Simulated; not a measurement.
Single-point calculation of Mo

- system: Mo (2 atoms in the cell)
- method: DFT r2SCAN, scalar-relativistic, plane waves, PAW, no spin polarisation

The structure derives from a Materials Project entry. It belongs to a series of runs on one base structure; here: mode 4 (43.6 1/cm) frozen in, largest displacement +0.125 A.

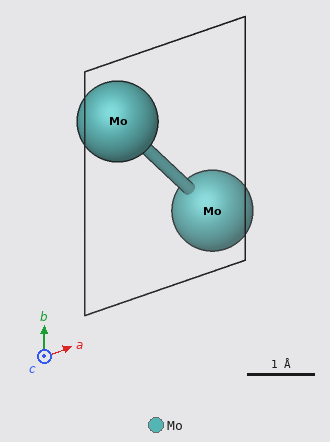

**Figure 1.** The structure (ball-and-stick view of the cell of the calculation, along the c axis). An atom can appear more than once, as a periodic image.

## Key numbers

```csv
quantity,value
outcome,converged
space group (tolerance 0.01 Å),Imma (74)
electrons treated,28
free energy,−9933.3311 eV
Fermi energy,19.613 eV
gap on the k-point mesh,none (metallic)
pressure,0.53 GPa
largest force (length of the vector),0.050 eV/Å
hardware,"2 threads of Intel Xeon (Granite Rapids), 192 GiB of memory available, shared host"
wall time,35 s (CPU time 70 s)
peak memory,1.4 GiB
```

## Input file
```yaml
crystal:
  lattice:
    - [2.7488179334, 0.0, 0.0]
    - [1.3744089667, -2.3805461607, -2.5339005368]
    - [1.3744089667, 2.3805461607, -2.5339005368]
  atoms:
    - { symbol: Mo, position: [0.2045259079, 0.75, 0.75] }
    - { symbol: Mo, position: [0.7954740921, 0.25, 0.25] }
basis:
  ecutwfc: 500
kpoints:
  mp_grid: { grid: [24, 24, 24] }
hamiltonian:
  xc: r2scan
scf:
  occupations: { method: gaussian, width: 0.15 }
output:
  forces: true
  stress: true
  eigenvalues: true
  write_density: true
  write_potential: true
  elf: true
  volumetric_format: npy
```

Launched with:
```bash
dft run input.yaml --threads 2 --pin off --max-ram 5120MiB --backend cpu --events-out ev --progress --plain --runs-dir out
```

## Log
```
Engine: dft, x86_64-unknown-linux-gnu
Pseudopotentials: kind: paw
Pseudopotential: Mo, paw, valence charge 14, recommended cutoff 500 eV (meta_gga), Mo.paw
Functional definition: r2SCAN
  parameter k0 = 0.174
  parameter k1 = 0.065
  parameter a1 = 4.9479
  exchange = r2scan_x(k0 = k0, k1 = k1, a1 = a1)
  correlation = r2scan_c
Crystal: 2 atoms, lattice volume = 33.162 Å³
Basis set: ecut = 500 eV, 833 PW (Γ), exchange–correlation on 96×120×120 points (64 copies of the dense FFT grid, shifted against one another)
Bands: 18, of which v1, the nominal top of the filled ones, is band 14 counted from 1 (13 counted from 0)
Symmetry: 8 space group operations
Space group: Imma (ITA 74), of the structure as read, at distance tolerance 3.2e-5 Å
k-points: 1963 of 13824
Non-local potential: Mo, projectors of the file, l = 0: 3, l = 1: 2, l = 2: 2, l = 3: 1
PAW form: soft (Blöchl's): semilocal exchange-correlation on the pseudo side does not see the compensation charge
PAW frozen core: Mo, regenerated for the run's functional (the file was generated under x = pbe(κ = 0.804, μ = 0.2195149727645171), c = pbe(β = 0.06672455060314922))
PAW one-centre angular grid: Mo, 590 points (default); XC on 160 Gauss nodes
Initial density: superposition of atomic densities (neutral atoms: chi_scale 0, normalization atom), corrected by the library's trained network
Initial wavefunctions: pseudopotential atomic-orbital guess
Functional: x = r2scan, c = r2scan; τ floored in thin density (d = 2e-4 eV/Å³)
SCF iter   1: F=—  HF=-9933.328544 eV  |F-HF|=—  |Δ(HF+E_count)|=         —  Δρ=1.17e-2  dr2=2.54e-2  dr2_τ=3.11e-2  ethr=1.77e-3  ⟨swp⟩=5.0  Hψ=160074  notcnv=0
preconditioner: auto → Kerker (q_TF=auto, 2.652 Å⁻¹)  [metal: Δε(μ)=0.001 eV  Ē_g=4.681 eV  σ=0.150 eV  W_gap=0.01  n_scr=16 (ndim 8)  ℏωp=22.3 eV  f_vac=0.000  D(μ)=1.91/eV (n_scr^D=16)]
SCF iter   2: F=—  HF=-9933.331017 eV  |F-HF|=—  |Δ(HF+E_count)|=   2.47e-3  Δρ=6.40e-3  dr2=6.53e-3  dr2_τ=3.08e-4  ethr=9.06e-5  ⟨swp⟩=2.3  Hψ=69673  notcnv=0
SCF iter   3: F=—  HF=-9933.330964 eV  |F-HF|=—  |Δ(HF+E_count)|=   5.29e-5  Δρ=8.46e-4  dr2=8.84e-5  dr2_τ=3.91e-6  ethr=2.33e-5  ⟨swp⟩=2.4  Hψ=59412  notcnv=0
SCF iter   4: F=—  HF=-9933.331077 eV  |F-HF|=—  |Δ(HF+E_count)|=   1.13e-4  Δρ=1.99e-4  dr2=5.10e-6  dr2_τ=1.20e-6  ethr=3.16e-7  ⟨swp⟩=2.4  Hψ=61096  notcnv=0
SCF iter   5: F=—  HF=-9933.331085 eV  |F-HF|=—  |Δ(HF+E_count)|=   7.31e-6  Δρ=3.01e-5  dr2=1.90e-7  dr2_τ=4.42e-8  ethr=1.82e-8  ⟨swp⟩=2.9  Hψ=65319  notcnv=0
SCF iter   6: F=-9933.331085 eV  HF=-9933.331085 eV  |F-HF|=2.44e-9  |Δ(HF+E_count)|=   1.88e-7  Δρ=5.36e-6  dr2=6.30e-9  dr2_τ=1.47e-9  ethr=3.57e-10  ⟨swp⟩=8.9  Hψ=231523  notcnv=0
SCF 1 converged in 6 iterations: F = -9933.331085 eV  dr2 = 6.30e-9
  greatest PAW one-centre occupation: 0.997 electrons in one spin orbital (limit 2), on the Mo atom at site 1 (counted from 0), in its partial waves of l = 0
```

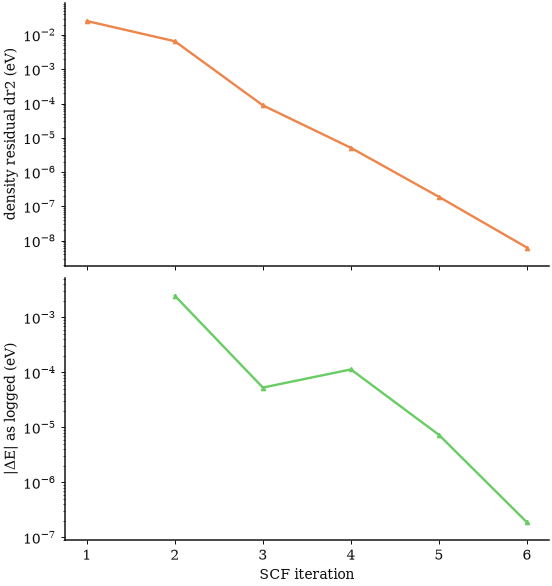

**Figure 2.** Convergence of the self-consistent field: density residual dr2 and size of the energy change against the SCF iteration. The residual falls at every step.

```
SCF converged after 6 iterations
Free energy (F): -9933.331085 eV
Harris-Foulkes:  -9933.331085 eV  (|F-HF|=2.44e-9)
Internal energy: -9933.309234 eV  (E = F + TS)
E sigma→0 (E₀):  -9933.320159 eV
Entropy (-TS):   -0.021851 eV (-10.926 meV/atom)
Fermi energy:    19.613196 eV
--- Per-component energies (eV) ---
  E_band       = -169.556221
  E_kinetic    = 882.172917
  E_local      = -1720.854099  (includes V_loc(G=0)·N_el)
  E_nonlocal   = 288.520778
  E_hartree    = 574.516705
  E_xc         = -356.113056
  E_vxc        = -511.530775  (∫ρ·V_xc dr)
  E_paw        = -6435.808945  (= ΣΔE_a)
  E_vpaw       = -291.029364  (= ΣTr[D̂ρ^β])
  E_aug_tail   = 0.000007  (compensation charges beyond the density's cutoff)
  E_vtau       = 34.129553  (kinetic-family band-sum trace: ∫τ·v_τ [+ j·A + Jᵃ·Aᵃ] dr)
  E_ewald      = -3165.301134
  E_core_change = -0.442407  (= ΣΔE_core)
  E_smearing   = -0.021851  (= −TS)
  E_closure    = 0.000000  (closes the sum)
  Σ components = -9933.331085   (vs F -9933.331085, Δ=0.00e0)
--- Forces (eV/Å), atoms counted from 1 ---
  atom   1  Mo     0.04985595     0.00000000     0.00000000
  atom   2  Mo    -0.04985595     0.00000000     0.00000000
  max |Σ_I F_I| component: 1.39e-17 eV/Å
--- Stress (GPa, compression-positive) ---
       -1.436208       0.000000       0.000000
        0.000000       4.947650       0.000000
        0.000000       0.000000      -1.930388
  P = ⅓ Tr σ = 0.5270 GPa (5.270 kbar)
--- Band table (eV; the first three rows and the last of 1963) ---
  k-point 0: bands = ["-43.4611", "-42.9460", "-17.4282", "-17.1657", "-16.0963", "-15.9814", "-15.9051", "-15.8555", "12.4097", "14.0037", "15.0167", "16.1417", "18.3195", "18.9339", "19.3775", "23.3353", "23.7017", "24.0041"]
  k-point 1: bands = ["-43.4589", "-42.9482", "-17.4226", "-17.1614", "-16.0984", "-15.9816", "-15.9097", "-15.8628", "12.4422", "14.0299", "15.0402", "16.1372", "18.3012", "18.9558", "19.3977", "23.3215", "23.6878", "23.9686"]
  k-point 2: bands = ["-43.4523", "-42.9548", "-17.4059", "-17.1484", "-16.1049", "-15.9824", "-15.9237", "-15.8835", "12.5389", "14.1079", "15.1105", "16.1247", "18.2488", "19.0206", "19.4573", "23.2753", "23.6392", "23.8686"]
  k-point 1962: bands = ["-43.0884", "-43.0884", "-17.2610", "-17.2610", "-16.5909", "-16.5909", "-16.1952", "-16.1952", "15.1359", "15.1359", "15.9594", "15.9594", "19.5313", "19.5313", "21.1601", "21.1601", "23.9331", "23.9331"]
```

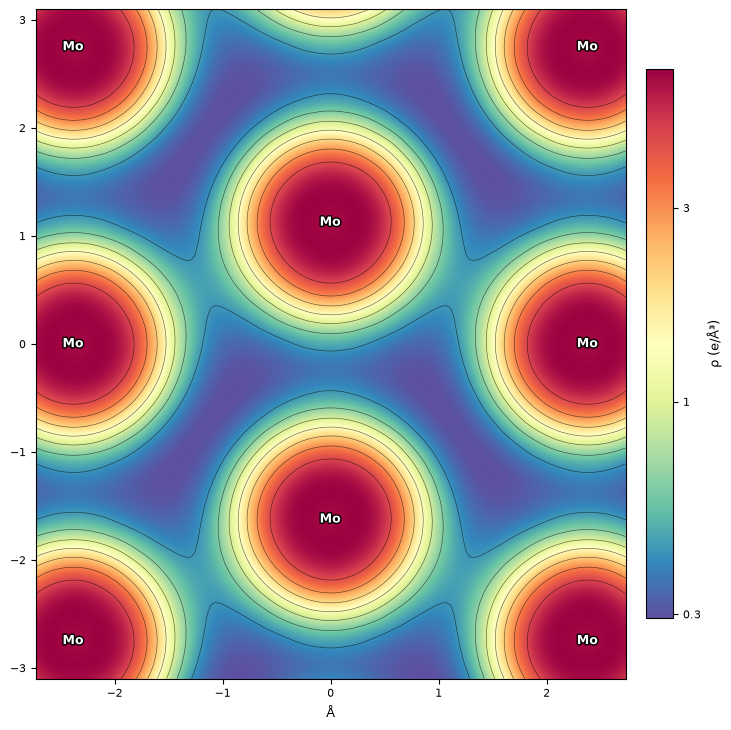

**Figure 3.** Valence pseudo-density on the (010) plane of the conventional cell. Mo–Mo (2.63 Å): ρ at the midpoint is about 0.46 e/Å³. Mo–Mo (2.75 Å): ρ is about 0.37 e/Å³ halfway. Away from the nuclei the density in this plane falls to 0.29 e/Å³ at its lowest. The plotted fields are those of the smooth pseudo-waves, so they aren't physical inside the PAW spheres.
